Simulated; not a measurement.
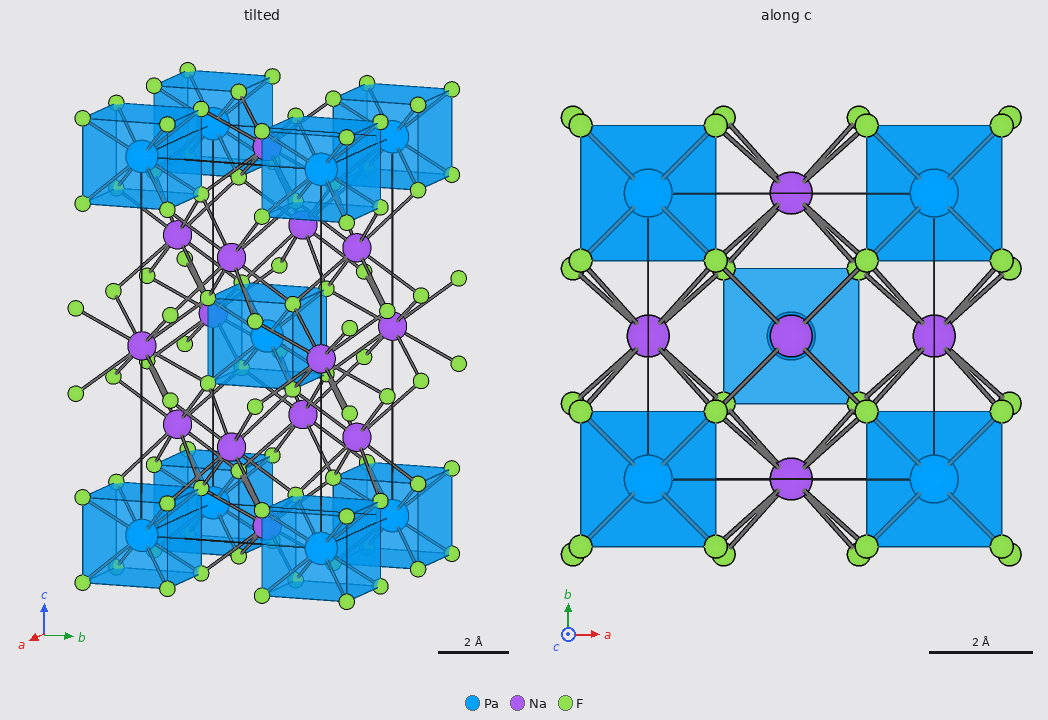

An orthographic polyhedral view of the structure, slightly off an axis and along the c axis. The conventional unit cell is outlined; an atom on or near a face, edge or corner is repeated at each equivalent position. Some neighbours outside the box are added.

Na$_{3}$PaF$_{8}$, space group I4/mmm (No. 139), a = 5.57 Å, b = 5.57 Å, c = 11.12 Å, α = 90.00°, β = 90.00°, γ = 90.00°.

Electronic-structure method: DFT, PAW plane waves, PBEsol. Parameters: E_cut = 420 eV, k-points about 0.21 Å⁻¹ apart, Fermi-Dirac smearing of 0.1 eV, no spin polarisation.

> Classify it as metallic or gapped, with the value.

An insulator at this level, with a gap of 4.03 eV on the k-mesh (the true edges may lie between mesh points, so the gap can be somewhat smaller).

> Would the cell expand or shrink if it could?

The computed pressure is -4.8 GPa (stretched: it would shrink). The stress isn't hydrostatic: its largest component is 5.8 GPa in size.

Shown is a structure as deposited in the Crystallography Open Database, scaled to 104.2 % of the listed volume, as it stood before any relaxation. It was run through an electronic-structure code as a DFT input.

At this level of theory the cell isn't at rest (stretched, at -5 GPa), so its distances can differ from those at equilibrium, the more so the softer the solid.

Timing: the run behind this (12 atoms in its input) took 88 s on one thread of Arm Neoverse V1, with a peak memory of 0.7 GiB. The command was `dft run input.yaml --threads 1 --pin off --max-ram 2560MiB --backend cpu --events-out ev --progress --plain --runs-dir out`. The host was shared, and the program was a development build.
